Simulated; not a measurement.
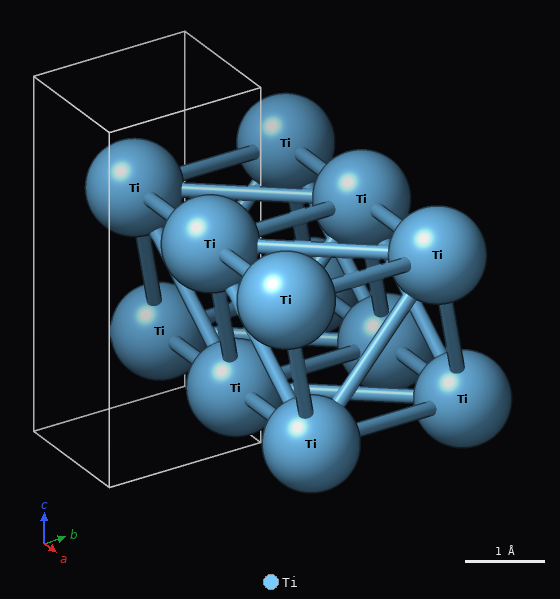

The starting point is a symmetric starting cell of Ti. A ball-and-stick model of the cell of the calculation, repeated 3 × 2 × 1 with one cell outlined, seen slightly off an axis.

The calculation used an electronic-structure code, DFT PBE, scalar-relativistic, plane waves, PAW. (plane-wave cutoff 420 eV; k-point mesh 15 × 15 × 8; occupations gaussian; smearing width 0.1 eV; no spin polarisation)

Change: Atoms are displaced by 0.19 Å. No relaxation follows. The starting cell wasn't computed here and needn't be at equilibrium, so the pressure needn't be due to the change alone.

**What is the effect?**

The pressure is −2.3 GPa (not all of it need come from the change, since the unchanged cell can be under pressure at this level too). The principal stresses (compression positive) are 1.4 GPa along [1 2 0], −0.9 GPa along c, −7.3 GPa along a. The largest forces, 0.45 eV/Å, act on 2 Ti atoms of the calculation's cell. The forces point straight back along the displacements (cosine −1.00). Among the bonded contacts that change: Ti–Ti 2.897 → 2.693 to 3.028 Å. The space group (tolerance 0.01 Å) goes from P6_3/mmc (No. 194) to Cmcm (No. 63).

The changed structure in the same view:

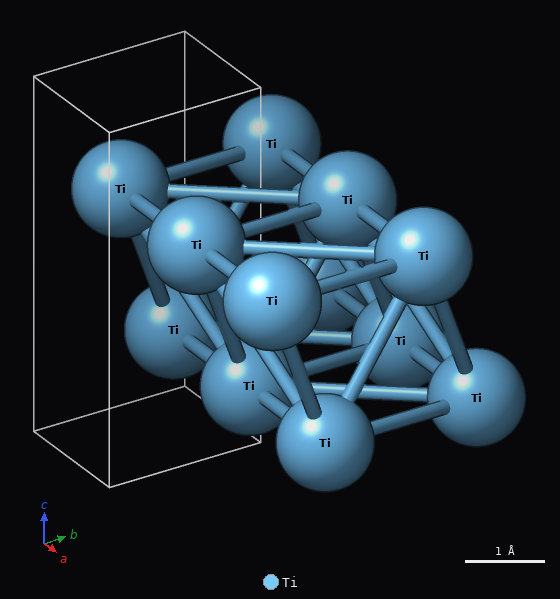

The PBE single point behind this (2 atoms in its input) took 8.8 s on one thread (processor not recorded). The program was a development build.
